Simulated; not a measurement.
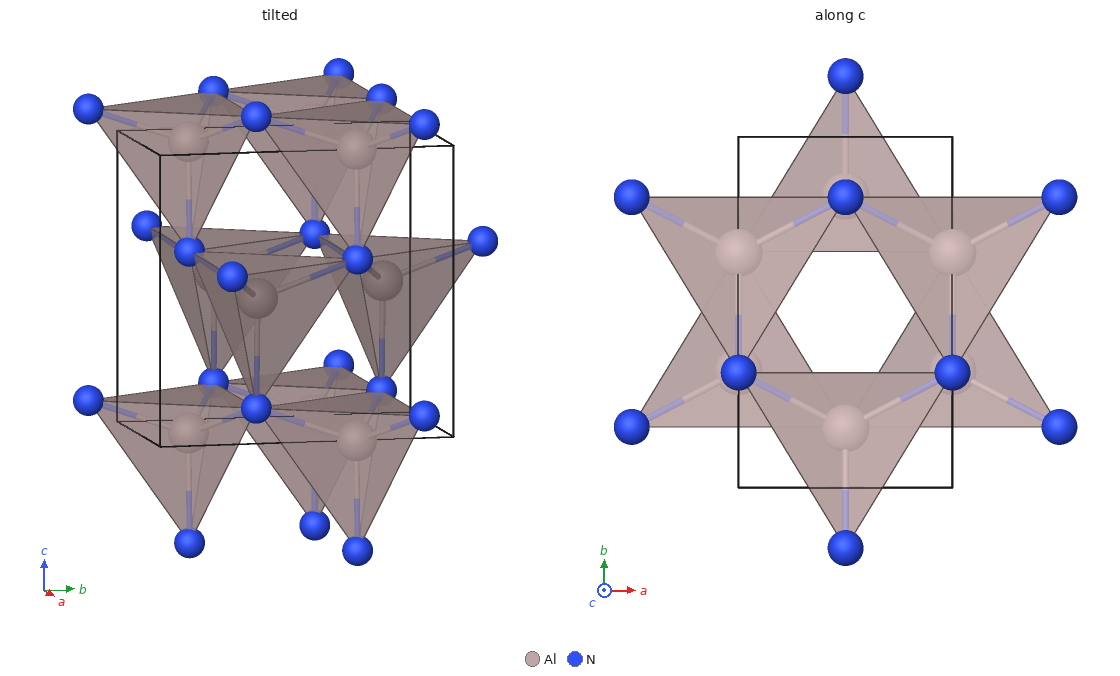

Polyhedral drawing of the structure, looking slightly off an axis and along the c axis. The outline marks the conventional unit cell. Some atoms of the next cells are drawn as well.

AlN, space group Cmc2_1 (No. 36), a = 3.107 Å, b = 5.097 Å, c = 4.979 Å, α = 90.00°, β = 90.00°, γ = 90.00°. The cell started as a structure as deposited in the Crystallography Open Database. The cell was then strained or its atoms displaced on purpose. A calculation with the program used it as input.

This one geometry was computed with an electronic-structure code (DFT, plane waves, PAW) at three levels of theory: PBE, HSE06 and r2SCAN. It was relaxed with r2SCAN and then strained.

Q: Which level gives the highest pressure at this volume, and what does that say about its equilibrium volume?

A: Highest: PBE (17.5 GPa), which points to the largest equilibrium volume. Lowest, with the smallest volume: HSE06 (12.1 GPa). Levels within 0.5 GPa of each other can't be told apart.

Q: How does the band gap change with the level of theory?

A: PBE: a gap of 4.59 eV, direct; r2SCAN: a gap of 5.27 eV, direct; HSE06: a gap of 6.02 eV, direct.

Q: Collect the results in a table.

A:
| level | cutoff (eV) | k-mesh of the run's cell | gap (eV) | pressure (GPa) |
| --- | --- | --- | --- | --- |
| PBE | 420 | 12×12×6 | 4.59 | 17.5 |
| HSE06 | 420 | 6×6×4 | 6.02 | 12.1 |
| r2SCAN | 500 | 12×12×6 | 5.27 | 12.8 |

Gaps are taken on the k-mesh or band path of each run.

Wall times with 4 atoms in the input: PBE single point, 3.2 s; r2SCAN single point, 6.7 s; HSE06 single point, 20 s. They ran on 4 threads of Arm Neoverse V1. Launch command: `dft run input.yaml --threads 4 --pin off --max-ram 4608MiB --backend cpu --events-out ev --progress --plain --runs-dir out`. Each time covers all that its run computed. The hosts were shared, so the times are rough. The program was a development build.
